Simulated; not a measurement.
System: Ba₂SrIrO₆, space group Fm-3m (No. 225).

Structure:
```
CELL_PARAMETERS angstrom
0.00000 4.33671 4.33671
4.33671 0.00000 4.33671
4.33671 4.33671 0.00000
ATOMIC_POSITIONS crystal
Ba 0.75000 0.75000 0.75000
Ba 0.25000 0.25000 0.25000
Sr 0.00000 0.00000 0.00000
Ir 0.50000 0.50000 0.50000
O 0.72477 0.27522 0.27522
O 0.72477 0.27522 0.72477
O 0.27522 0.27522 0.72477
O 0.72477 0.72477 0.27522
O 0.27522 0.72477 0.27522
O 0.27522 0.72477 0.72477
```

Calculation: several magnetic starts of one crystal ranked at fixed atoms, signs over the magnetic atoms (u up, d down); plane-wave DFT of a periodic cell. Level: r2SCAN.

| setting | value |
| --- | --- |
| cell charge | 0 e |
| exact exchange fraction | 0 |
| potentials | PAW default |
| wave cutoff | 500 eV |
| k mesh | 8x8x8 |
| occupation rule | Gaussian |
| occupation width | 0.1 eV |

Describe the result: the energy above the lowest of each magnetic start. The cases: non-magnetic; ferromagnetic.

Among these starts the lowest is ferromagnetic; non-magnetic is 59.9 meV/atom higher. The largest site moment, in μB, is 0.00 for non-magnetic and 1.22 for ferromagnetic. The final order is non-magnetic for non-magnetic and ferromagnetic for ferromagnetic.

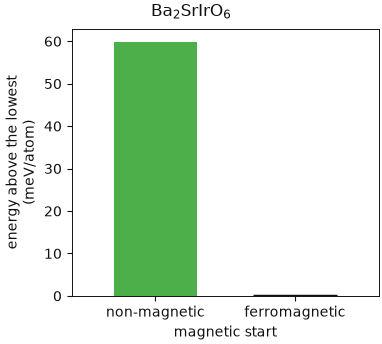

Limits of the calculation: not tested for a lower state; the state may not be the lowest.

Timing: of two timed runs behind this (r2SCAN single point; inputs of 10 atoms), the shorter needed 15 s of wall time and the longer 58 s, on 2 threads of Arm Neoverse V2. Launch command: `dft run input.yaml --threads 2 --pin off --max-ram 5120MiB --backend cpu --events-out ev --progress --plain --runs-dir out`. The hosts were shared with other jobs. The program was a development build.
